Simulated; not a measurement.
A series of calculations on HfOs

**1. Relaxation**

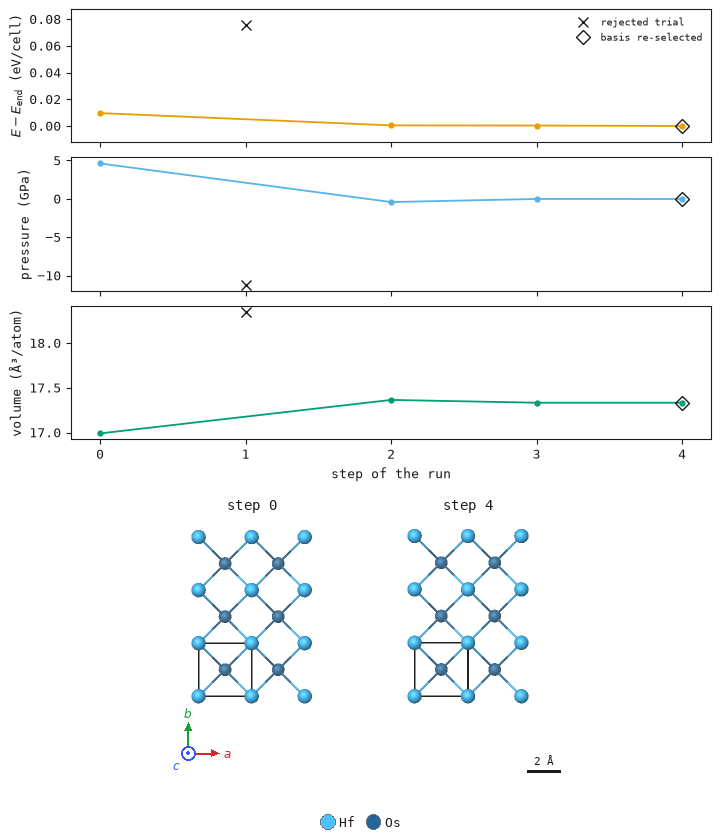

First and last geometry of a relaxation of crystalline HfOs (set up in Pm-3m), with the history of the run. Style: ball-and-stick. Shown: the cell of the calculation, repeated 2 × 3 × 1 with one cell outlined, along the c axis.

Computed with DFT PBE, scalar-relativistic, plane waves, PAW. Set-up: plane-wave cutoff 420 eV; k-point mesh 14 × 14 × 14; occupations gaussian; smearing width 0.1 eV; no spin polarisation; cell and atoms relaxed; force threshold 0.005 eV/Å; at most 80 steps.

Q: Did the run converge, and what did it change?

A: It converged. The atoms keep their places relative to the cell (all moves are under 0.005 Å). The drawn cell changes as follows: a = b = c 3.239 → 3.261 Å (+0.7 %); the volume changes by +2.0 %. Among the contacts that change: Hf–Hf 3.239 → 3.261 Å, Hf–Os 2.805 → 2.824 Å. The space group stays Pm-3m (No. 221). The energy falls by 9.6 meV per cell of the calculation in 2 accepted moves (4 points after the start). All forces vanish by symmetry, so only the cell relaxes. Pressure: 4.61 GPa at the start and −0.02 GPa at the end. The line search rejected the trial step at point 1 of the run, counted from 0. At 1 point the geometry stayed and the basis and grid were re-selected for the new cell (energy shift of 0.3 meV per cell of the calculation at most each time).

**2. Relaxation**

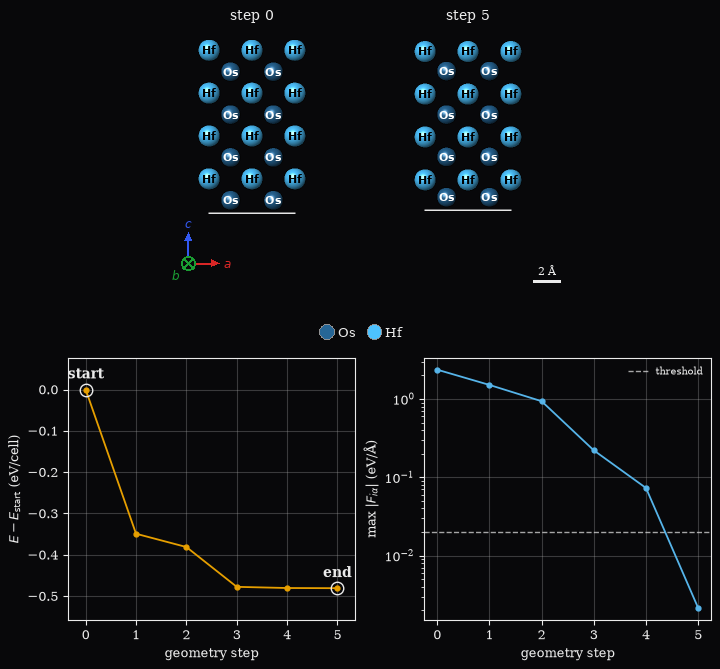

First and last geometry of a relaxation of a slab of composition HfOs (cut from the Pm-3m phase), with the history of the run. The picture is a spheres-only view of the 2 × 2 repeat of the cell, outlined in the plane, without the vacuum, seen along the b axis.

Case: (1 0 0) slab, atoms relaxed. The slab is the (1 0 0) face of HfOs.

Computed with DFT PBE, scalar-relativistic, plane waves, PAW.

Input file:
```yaml
crystal:
  lattice:
    - [3.2606382348, 0.0, 0.0]
    - [0.0, 3.2606382348, 0.0]
    - [0.0, 0.0, 26.4122338219]
  atoms:
    - { symbol: Os, position: [0.5, 0.5, 0.2839593217] }
    - { symbol: Hf, position: [0.0, 0.0, 0.3456852298] }
    - { symbol: Os, position: [0.5, 0.5, 0.4074111379] }
    - { symbol: Hf, position: [0.0, 0.0, 0.469137046] }
    - { symbol: Os, position: [0.5, 0.5, 0.530862954] }
    - { symbol: Hf, position: [0.0, 0.0, 0.5925888621] }
    - { symbol: Os, position: [0.5, 0.5, 0.6543147702] }
    - { symbol: Hf, position: [0.0, 0.0, 0.7160406783] }
basis:
  ecutwfc: 420
kpoints:
  mp_grid: { grid: [11, 11, 1] }
hamiltonian:
  xc: pbe
scf:
  occupations: { method: gaussian, width: 0.1 }
output:
  forces: true
  eigenvalues: true
relax:
  adjacent_minimum: "off"
  f_tol: 0.02
  max_steps: 60
efield:
  axis: 3
  dipole_correction: true
```

What do the curves and the structures tell?

Answer. It converged. The atom that moves furthest relative to the layer's centre is Os1 (0.23 Å along the normal (+c)). By element the largest moves are Os 0.23 Å, Hf 0.09 Å. The cell doesn't change. Among the contacts that change: Os1–Os3 3.261 → 3.065 Å, Os1–Hf2 2.824 → 2.655 Å, Os7–Hf8 2.824 → 2.744 Å, Hf6–Os7 2.824 → 2.895 Å. Among the angles between lasting bonds that change: Hf2–Os1–Hf2 109.5° → 120.6°, Hf2–Os1–Hf2 70.5° → 75.8°, Os7–Hf8–Os7 109.5° → 114.3°. After 5 geometry steps the energy has fallen by 0.481 eV per cell of the calculation. Largest force component: 2.4 eV/Å at the start, 0.0021 eV/Å at the end. The run took about 4 core-minutes on a shared host.

**3. A change**

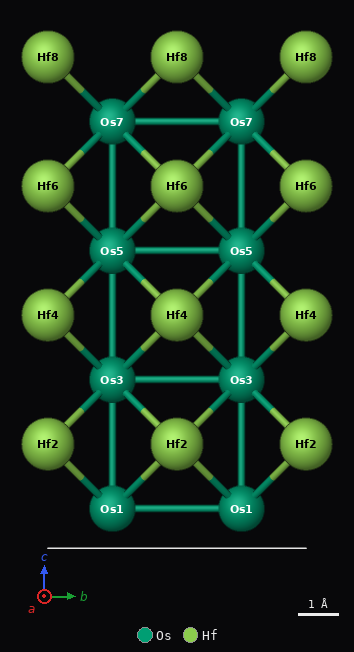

This is a (1 0 0) slab of HfOs as cut from the relaxed bulk. The picture is a ball-and-stick view of the 2 × 2 repeat of the cell, outlined in the plane, without the vacuum, seen along the a axis.

Method: DFT PBE, scalar-relativistic, plane waves, PAW. (plane-wave cutoff 420 eV; occupations gaussian; smearing width 0.1 eV; no spin polarisation) The k-mesh is chosen for each cell (11×11×11, 11×11×1).

The variant: The atoms of the slab are relaxed at the bulk's in-plane cell.

What is the effect?

The surface energy (mean of the two faces) falls from 3.60 to 3.24 J/m². The top spacing, between the Hf and Os planes, goes from 1.63 to 1.49 Å (−8.7 %), the bottom one (Os to Hf) from 1.63 to 1.32 Å (−19.3 %). The cell doesn't change. The atom that moves furthest relative to the layer's centre is Os1 (0.23 Å along the normal (+c)). Largest moves by element: Os 0.23 Å, Hf 0.09 Å. Some distances before and after: Os–Os 3.261 → 3.065 to 3.308 Å, Hf–Os 2.824 → 2.655 to 2.895 Å.

The changed structure in the same view:

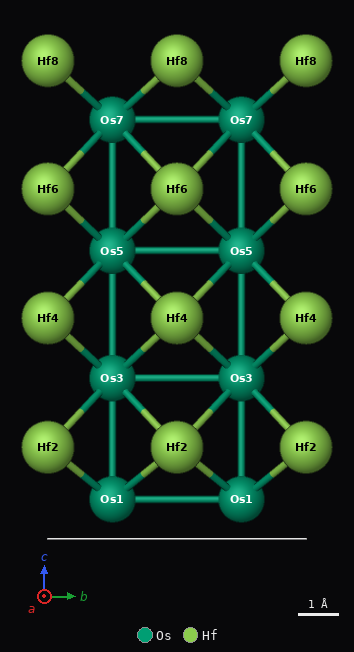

**4. Scan**

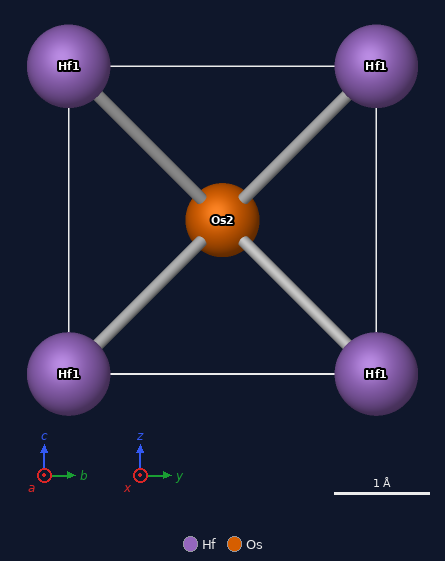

A crystal of HfOs (Pm-3m): the ratio of the cell's length along z to its lengths across, counted as 1 for the reference, is changed at fixed volume (a tetragonal or Bain path), with the atoms kept at their fractional coordinates. x, y and z are the Cartesian axes of the input. The picture shows the reference cell. The picture is a ball-and-stick view of the cell of the calculation, seen along the a axis.

Theory: DFT PBEsol, scalar-relativistic, plane waves, PAW. Settings: plane-wave cutoff 420 eV; k-point mesh 16 × 16 × 16; occupations gaussian; smearing width 0.15 eV; no spin polarisation. Energies (free energies at the smearing named) are counted from the cell as listed in its source, which wasn't relaxed.

The input:
```yaml
crystal:
  lattice:
    - [3.239, 0.0, 0.0]
    - [0.0, 3.239, 0.0]
    - [0.0, 0.0, 3.239]
  atoms:
    - { symbol: Hf, position: [0.0, 0.0, 0.0] }
    - { symbol: Os, position: [0.5, 0.5, 0.5] }
basis:
  ecutwfc: 420
kpoints:
  mp_grid: { grid: [16, 16, 16] }
hamiltonian:
  xc: pbesol
scf:
  occupations: { method: gaussian, width: 0.15 }
output:
  forces: true
  stress: true
  eigenvalues: true
```

Command:
```bash
dft run input.yaml --threads 1 --pin off --max-ram 1228MiB --backend cpu --events-out ev --progress --plain --runs-dir out
```

**Give the energy at each point (the relative ratio: 0.707, 0.780, 0.850, 0.920, 1.000, 1.100, 1.200, 1.300, 1.414).**

| axial ratio over its reference value | E − E(ref) (meV/atom) |
| --- | --- |
| 0.707 | 820 |
| 0.780 | 564 |
| 0.850 | 273 |
| 0.920 | 73 |
| 1.000 | 0 |
| 1.100 | 78 |
| 1.200 | 224 |
| 1.300 | 381 |
| 1.414 | 558 |

The lowest computed point lies at the relative ratio 1.00 (0 meV/atom). The end points stand at 820 meV/atom (0.707) and 558 meV/atom (1.414). The unrelaxed reference is under a pressure of −3.2 GPa. The distortion takes the space group from Pm-3m to P4/mmm. At the relative ratio 1.414 the cell of the drawing goes a 3.239 → 2.886 Å, b 3.239 → 2.886 Å, c 3.239 → 4.080 Å.
